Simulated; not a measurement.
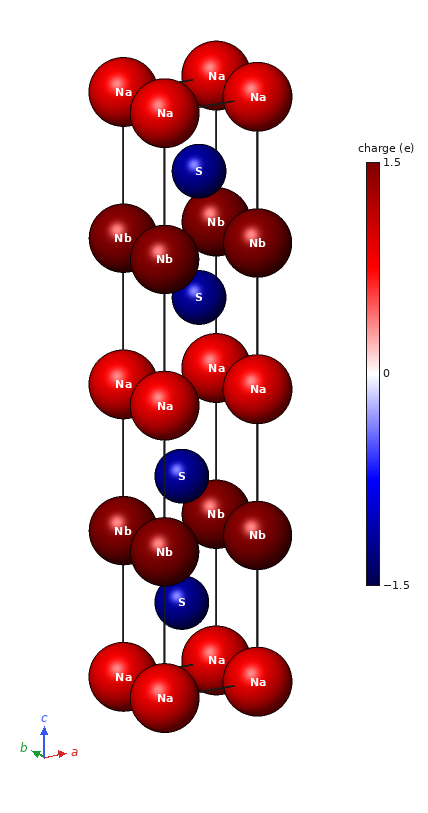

Drawn in the spheres-only manner and seen slightly off an axis. The simulation cell is outlined; an atom on or near a face, edge or corner is repeated at each equivalent position. The atoms of this NaNbS2 cell are coloured by their Bader charge.

Level of theory and settings: DFT, PAW plane waves, PBE, E_cut = 420 eV, Brillouin-zone sampling on a 9×9×2 mesh, Methfessel-Paxton smearing of 0.11 eV, no spin polarisation.

What charges do the elements carry?

Most positive: Nb; most negative: S. Charges: about Na +0.8 e; Nb +1.4 e; S -1.1 e.

Origin: a structure as deposited in the Crystallography Open Database, scaled to 97.4 % of the listed volume; unrelaxed. It went into a calculation with the program.

At this level of theory the cell isn't at rest (compressed, at 5 GPa), so its distances can differ from those at equilibrium, the more so the softer the solid.

Time and hardware: the run behind this (8 atoms in its input) took 62 s of wall time on one thread (processor not recorded). The program was a development build.
